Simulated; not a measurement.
# Calculations on Al₂Cu

Part 1: Vibrations

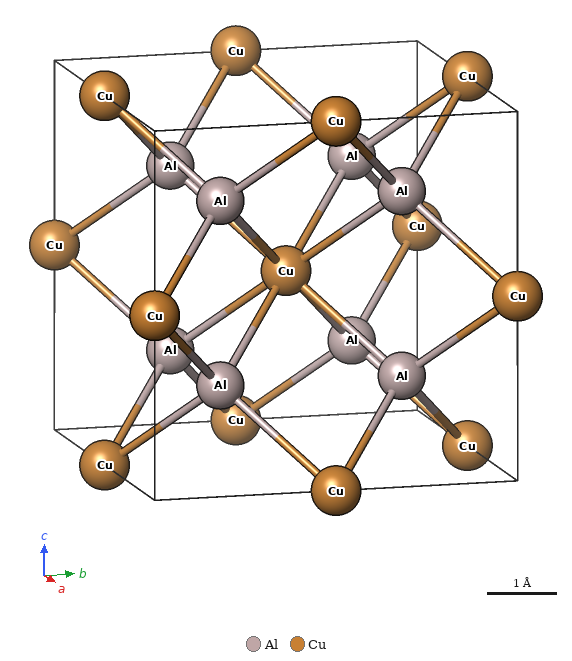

Lattice vibrations of a crystal of Al₂Cu relaxed at 18 GPa, at the zone centre. A ball-and-stick model of the conventional cell (4 times the calculation's cell), seen slightly off an axis. Lengths and directions refer to the drawn axes.

Theory: DFT PBEsol, scalar-relativistic, plane waves, PAW. Set-up: plane-wave cutoff 420 eV; k-point mesh 16 × 16 × 16; occupations fermi dirac; smearing width 0.15 eV; target pressure 18 GPa; no spin polarisation.

The frequencies depend somewhat on the k-mesh and the smearing.

Question: Give the spectrum at this point.

Answer: The calculation's cell holds 3 atoms, so there are 6 optical modes, in 2 levels. The optical modes span T₁u + T₂g. No level is unstable.

```
level  symmetry  frequency (cm⁻¹)         activity
    1       T₁u               330  infrared-active
    2       T₂g               361     Raman-active
```

In this calculation the crystal has no gap, so free carriers would screen its infrared response.

The displacement patterns (one member of each degenerate set):

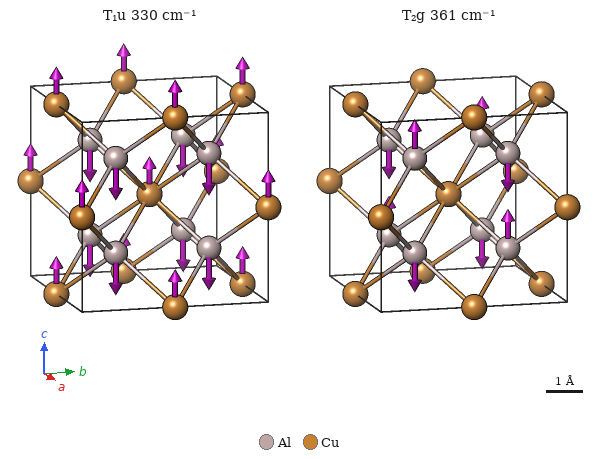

Part 2: Vibrations

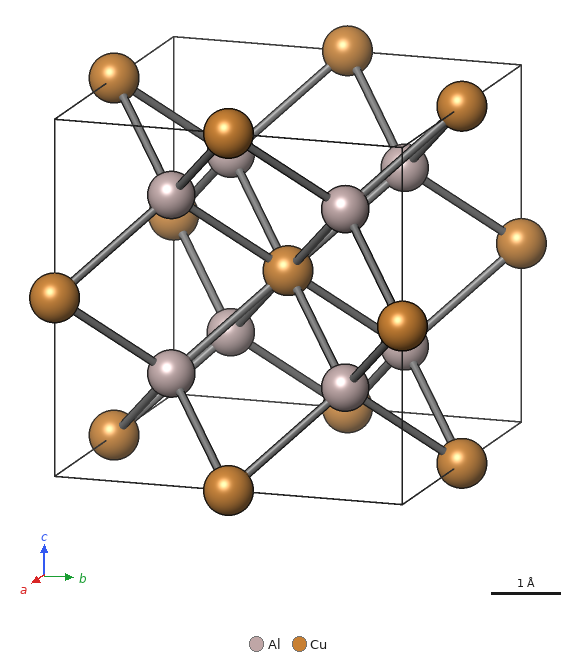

Normal modes of solid Al2Cu relaxed at 35 GPa, at the zone centre. The picture is a ball-and-stick view of the conventional cell (4 times the calculation's cell), seen slightly off an axis. Lengths and directions refer to the drawn axes.

Method: DFT PBEsol, scalar-relativistic, plane waves, PAW.

Input
```yaml
crystal:
  lattice:
    - [-1.886814345, 1.886814345, 2.6683584364]
    - [1.886814345, -1.886814345, 2.6683584364]
    - [1.886814345, 1.886814345, -2.6683584364]
  atoms:
    - { symbol: Al, position: [0.75, 0.25, 0.5] }
    - { symbol: Al, position: [0.25, 0.75, 0.5] }
    - { symbol: Cu, position: [0.5, 0.5, 0.0] }
basis:
  ecutwfc: 420
kpoints:
  mp_grid: { grid: [16, 16, 16] }
hamiltonian:
  xc: pbesol
scf:
  occupations: { method: fermi_dirac, width: 0.15 }
output:
  eigenvalues: true
phonons:
  method: dfpt
  eigenvectors: true
```

Run as
```bash
dft run input.yaml --threads 1 --pin off --max-ram 3072MiB --backend cpu --events-out ev --progress --plain --runs-dir out
```

The frequencies depend somewhat on the k-mesh and the smearing.

Q: List the optical modes.

A: The calculation's cell holds 3 atoms, so there are 6 optical modes, in 2 levels. The optical modes span T₁u + T₂g. No level is unstable.

```tsv
level	symmetry	frequency (cm⁻¹)	activity
1	T₁u	373	infrared-active
2	T₂g	411	Raman-active
```

In this calculation the crystal has no gap, so free carriers would screen its infrared response.

The modes drawn as arrows (one member of each degenerate set):

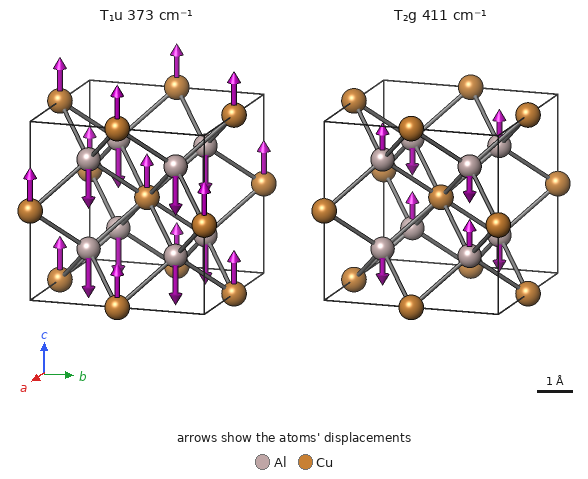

Part 3: Softest mode

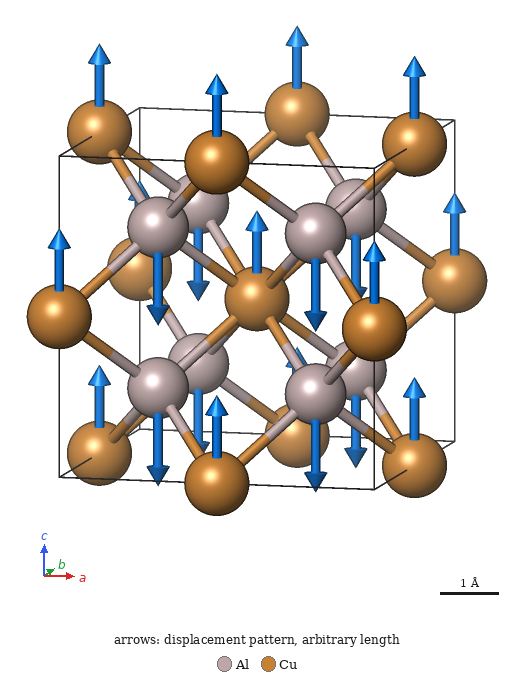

The lowest optical mode of solid Al2Cu relaxed at 7 GPa, space group Fm-3m (No. 225), at the zone centre. Displacements are drawn as blue arrows; their common scale and sign are arbitrary. The picture is a ball-and-stick view of the conventional cell (4 times the calculation's cell), seen slightly off an axis. Lengths and directions refer to the drawn axes.

Computed with an electronic-structure code, DFT PBEsol, scalar-relativistic, plane waves, PAW. (plane-wave cutoff 420 eV; k-point mesh 14 × 14 × 14; occupations fermi dirac; smearing width 0.15 eV; target pressure 7 GPa; no spin polarisation)

The frequencies depend somewhat on the k-mesh and the smearing.

Q: Is this crystal at a minimum with respect to the drawn distortion?

A: Yes: this softest mode has a real frequency, and so have all others here. That speaks for this wave vector alone: the rest of the zone isn't judged here. This is the T₁u mode (triply degenerate; one member of the set is drawn) at 294 cm⁻¹, the lowest optical level, infrared-active by symmetry. The Al sublattice moves against the Cu sublattice, along c; the kinetic energy is shared as Al 54 %, Cu 46 %. In this calculation the crystal has no gap, so free carriers would screen its infrared response.

Part 4: Softest mode

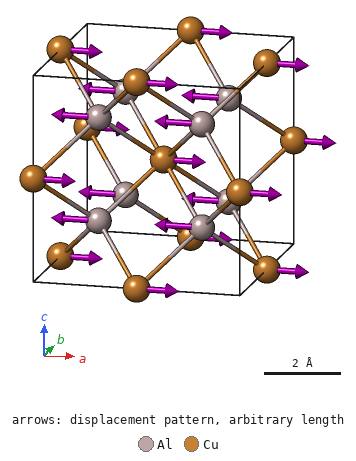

The lowest optical mode of crystalline Al2Cu at 0.98 times its rest volume, space group Fm-3m (No. 225), at the zone centre. Displacements are drawn as purple arrows; their common scale and sign are arbitrary. A ball-and-stick model of the conventional cell (4 times the calculation's cell), seen slightly off an axis. Lengths and directions refer to the drawn axes.

Level of theory: DFT PBEsol, scalar-relativistic, plane waves, PAW.

Input file:
```yaml
crystal:
  lattice:
    - [-2.0114820627, 2.0114820627, 2.8446652135]
    - [2.0114820627, -2.0114820627, 2.8446652135]
    - [2.0114820627, 2.0114820627, -2.8446652135]
  atoms:
    - { symbol: Al, position: [0.75, 0.25, 0.5] }
    - { symbol: Al, position: [0.25, 0.75, 0.5] }
    - { symbol: Cu, position: [0.5, 0.5, 0.0] }
basis:
  ecutwfc: 420
kpoints:
  mp_grid: { grid: [14, 14, 14] }
hamiltonian:
  xc: pbesol
scf:
  occupations: { method: fermi_dirac, width: 0.15 }
output:
  eigenvalues: true
phonons:
  method: dfpt
  eigenvectors: true
```

Launched with:
```bash
dft run input.yaml --threads 1 --pin off --max-ram 3072MiB --backend cpu --events-out ev --progress --plain --runs-dir out
```

The frequencies depend somewhat on the k-mesh and the smearing.

Is this crystal at a minimum with respect to the drawn distortion?

Answer. Yes: this softest mode has a real frequency, and so have all others here. That speaks for this wave vector alone: the rest of the zone isn't judged here. This is the T₁u mode (triply degenerate; one member of the set is drawn) at 8.24 THz, the lowest optical level, infrared-active by symmetry. The Al sublattice moves against the Cu sublattice, along a; the kinetic energy is shared as Al 54 %, Cu 46 %. In this calculation the crystal has no gap, so free carriers would screen its infrared response.

Run times: 4 timed runs behind this (PBEsol phonon) took 51 to 67 s of wall time each, on one thread of Intel Xeon Platinum 8375C (Ice Lake). The hosts were shared with other jobs. The program was a development build.
